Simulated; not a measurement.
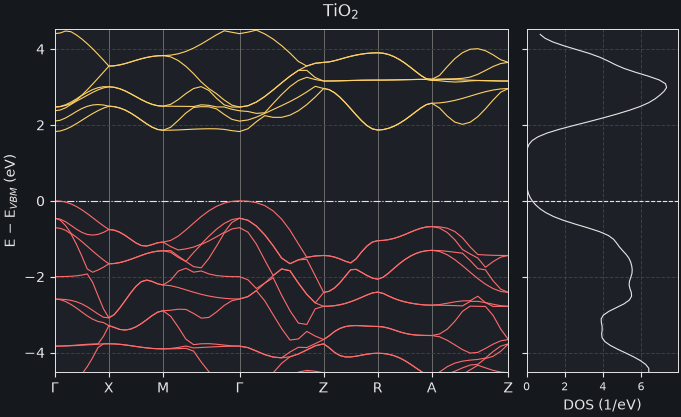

Band structure and density of states. Energies are counted from the top of the valence band. The path runs straight from each named point to the next. The DOS curve is built from the levels of the k mesh with Gaussians 0.55 eV wide, which also blur the band edges; ripples of that width can come from the mesh.

Q: What lattice type does the k path imply?

A: A primitive tetragonal lattice: the path Γ–X–M–Γ–Z–R–A–Z runs through the special points of its Brillouin zone.

Structure: rutile TiO2, space group P4_2/mnm (No. 136), 6 atoms in the cell; a = 4.600 Å, c = 2.959 Å (tetragonal axes).

Computed with an electronic-structure code: PBEsol, all-electron LAPW, no spin polarisation, no spin-orbit coupling, 6×6×9 k mesh, Fermi-Dirac smearing of 0.05 eV.

Q: Is there a gap? Give its size, its kind and where the band edges lie.

A: A semiconductor. The gap along this path is 1.82 eV and direct: both edges lie at Γ. At M the lowest conduction band lies only 0.04 eV higher.

Q: How much do the top valence band and the lowest conduction band disperse along the path?

A: The top valence band spans 1.6 eV and the lowest conduction band 1.1 eV.

Q: What are the direct gaps at M, Z and X?

A: The direct gaps are 2.95 eV at M, 4.40 eV at Z and 3.25 eV at X.

Q: How many bands meet at the valence-band top?

A: The top valence level at Γ is a single band, not degenerate (spin aside).

LDA, GGA and most meta-GGA functionals understate gaps. The cell is a database's computed one.

Time and hardware: the PBEsol band structure behind this (6 atoms in its input) took 8.7 s on 4 threads of AMD EPYC 9R45 (Zen 5), with a peak memory of 0.69 GiB. The command was `dft run input.yaml --threads 4 --pin off --max-ram 12288MiB --backend cpu --events-out ev --progress --plain --runs-dir out`. The host was shared, so the time is rough. The program was a development build.
